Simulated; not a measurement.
Given this structure:

```
CELL_PARAMETERS angstrom
2.75178 0.00000 0.00000
0.00000 2.75178 0.00000
0.00000 0.00000 4.39920
ATOMIC_POSITIONS crystal
Nb 0.00000 0.00000 0.00000
Nb 0.50000 0.50000 0.50000
```

**What would you see if this were drawn?**

The element is niobium. Its lattice is body-centred tetragonal, its space group I4/mmm (No. 139). The cell holds two atoms. Nb bonds to twelve Nb in a distorted cuboctahedral arrangement at 2.75 to 2.94 Å. The bonds build a three-dimensional framework.

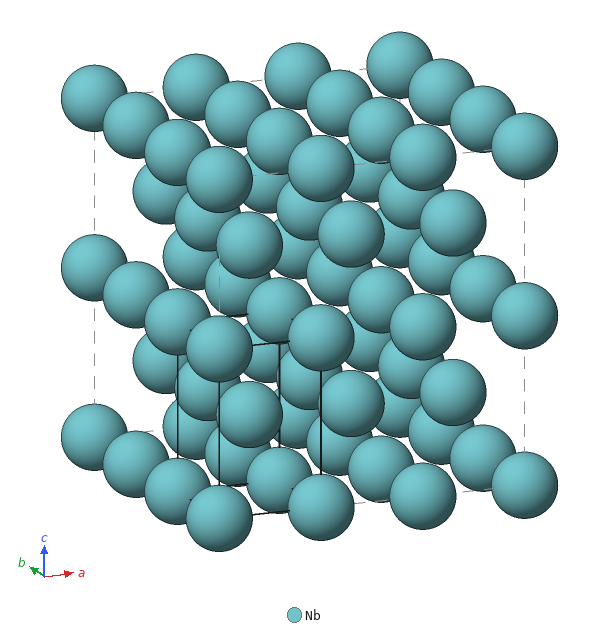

An orthographic spheres-only view of the structure, slightly off an axis. The drawing covers 3×3×2 cells, and the solid lines enclose one conventional unit cell.

It goes back to a structure as deposited in the Crystallography Open Database. The cell was then strained or its atoms displaced on purpose. It went into a calculation with the program.

At this level of theory the run's own cell isn't at rest (compressed, at 21 GPa), so its distances can differ from those at equilibrium, the more so the softer the solid.

Run time: the r2SCAN single point behind this took 22 s (wall time) on one thread of Arm Neoverse V1, with a peak memory of 0.45 GiB. Command: `dft run input.yaml --threads 1 --pin off --max-ram 2560MiB --backend cpu --events-out ev --progress --plain --runs-dir out`. The host was shared, and the program was a development build.
